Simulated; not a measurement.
System: SrMoO4.

Input

```
crystal:
  lattice:
    - [-2.7543040781, 2.7543040781, 6.1386401742]
    - [2.7543040781, -2.7543040781, 6.1386401742]
    - [2.7543040781, 2.7543040781, -6.1386401742]
  atoms:
    - { symbol: Mo, position: [0.5, 0.5, 0.0] }
    - { symbol: Mo, position: [0.25, 0.75, 0.5] }
    - { symbol: Sr, position: [0.0, 0.0, 0.0] }
    - { symbol: Sr, position: [0.75, 0.25, 0.5] }
    - { symbol: O, position: [0.5605, 0.96511, 0.86821] }
    - { symbol: O, position: [0.44229, 0.8105, 0.09539] }
    - { symbol: O, position: [0.0969, 0.69229, 0.13179] }
    - { symbol: O, position: [0.71511, 0.3469, 0.90461] }
    - { symbol: O, position: [0.1895, 0.28489, 0.63179] }
    - { symbol: O, position: [0.30771, 0.4395, 0.40461] }
    - { symbol: O, position: [0.6531, 0.55771, 0.36821] }
    - { symbol: O, position: [0.03489, 0.9031, 0.59539] }
hamiltonian:
  xc: pbe
  pseudopotentials: { kind: paw }
kpoints:
  mp_grid: { grid: [7, 7, 7] }
scf:
  occupations: { method: fermi_dirac, width: 0.05 }
output:
  forces: true
  stress: true
  eigenvalues: true
  write_density: true
  write_potential: true
  elf: true
  volumetric_format: npy
```

Command:

```sh
dft run input.yaml --threads 4 --pin off --max-ram 11264MiB --backend cpu --events-out ev --progress --plain --runs-dir out
```

Below, planes, directions and counts refer to the conventional cell (a = 5.51 Å, b = 5.51 Å, c = 12.28 Å, α = 90.00°, β = 90.00°, γ = 90.00°).

Space group I4₁/a; not relaxed (largest force 0.9 eV/Å).

Level of theory: Kohn-Sham DFT of a periodic cell, PBE, built-in PAW.

Predict the valence pseudo-density and electron localisation function between the atoms.

Answer. Mo–O (1.77 Å): the density is about 1.6 e/Å³ at the midpoint; the ELF peaks at about 0.75 in the valence shell of O, 0.5 Å from its nucleus, and drops to about 0.35 between the two atoms.
Sr–O (2.68 Å): the density is about 0.16 e/Å³ at the midpoint; the ELF is about 0.05 at the midpoint; a largely ionic contact.

Metal or insulator at this level of theory?

Answer. It is gapped, with a Kohn–Sham gap of 3.9 eV at the computed k-points (the band edges may lie off the mesh, which would make the gap smaller).

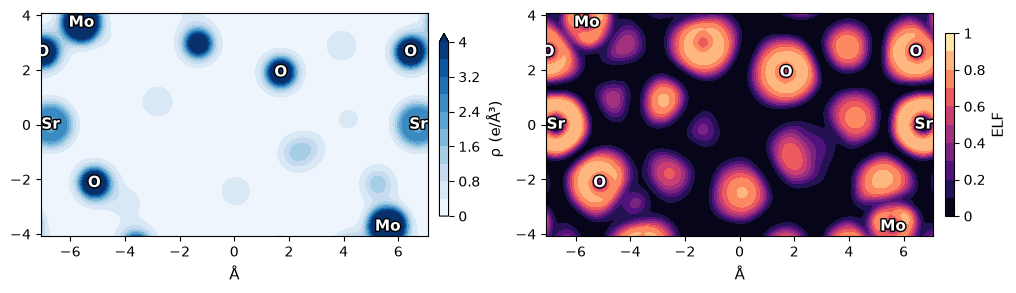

Computed valence pseudo-density and electron localisation function on the (111) plane of the conventional cell, in this order. Atoms just off the plane (Mo, 0.9 Å away, Sr, 0.9 Å away and O, 0.3 Å away) can leave unmarked features too.

The density is the valence pseudo-density of a PAW calculation; it isn't the true density close to the nuclei.

Time and hardware: the PBE single point behind this (12 atoms in its input) needed 11 s of wall time on 4 threads of Arm Neoverse V2, with a peak memory of 0.83 GiB. The host was shared, and the program was a development build.
